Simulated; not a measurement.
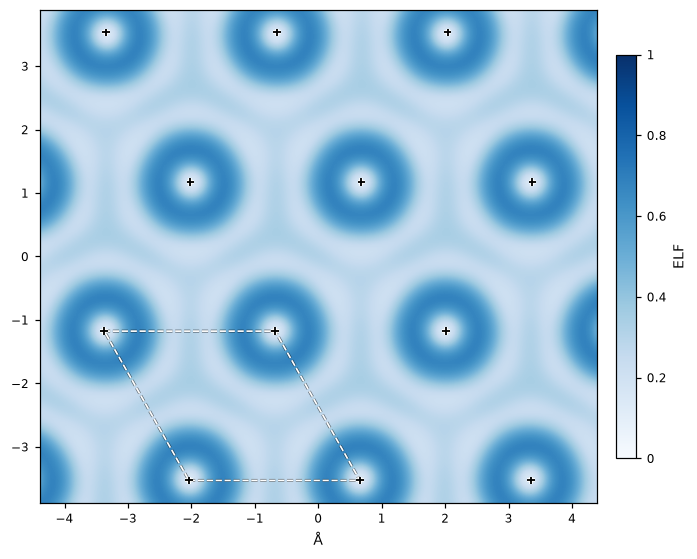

The electron localisation function on a plane through atoms (crosses mark nuclei in the plane).

The calculation used an electronic-structure code, DFT, PBEsol, PAW with the program's default frozen-core files, scalar-relativistic.

Candidates:
A. Ru, a = 2.69 Å, b = 2.71 Å, c = 4.28 Å, α = 90.57°, β = 90.21°, γ = 119.57°. Space group P-1; changed on purpose from its base cell (equal xy, yz and zx shear strains of +1 %, PAW files); computed pressure about −6 GPa in this cell; computed without spin polarisation.
B. TiRu, a = 3.08 Å, b = 3.08 Å, c = 3.08 Å, α = 90.00°, β = 90.00°, γ = 90.00°. Space group Pm-3m; computed pressure about −7 GPa in this cell; computed without spin polarisation.
C. Ag, a = 2.87 Å, b = 2.87 Å, c = 7.15 Å, α = 90.00°, β = 90.00°, γ = 120.00°. Space group R-3m; changed on purpose from its base cell (equal xy, yz and zx shear strains of +1 %, PAW files); computed pressure about −3 GPa in this cell; computed without spin polarisation.

### Which system is this?

Candidate A: Ru on the (001) plane of the conventional cell, which holds Ru. Ru–Ru (2.71 Å): the ELF is about 0.30 at the midpoint.

Cost: 3 timed runs behind this took 5 to 13 s of wall time each, on one thread of Arm Neoverse V2 or Intel Xeon 6975P-C (Granite Rapids). Launch command: `dft run input.yaml --threads 1 --pin off --max-ram 3072MiB --backend cpu --events-out ev --progress --plain --runs-dir out`. The hosts were shared, and the program was a development build.
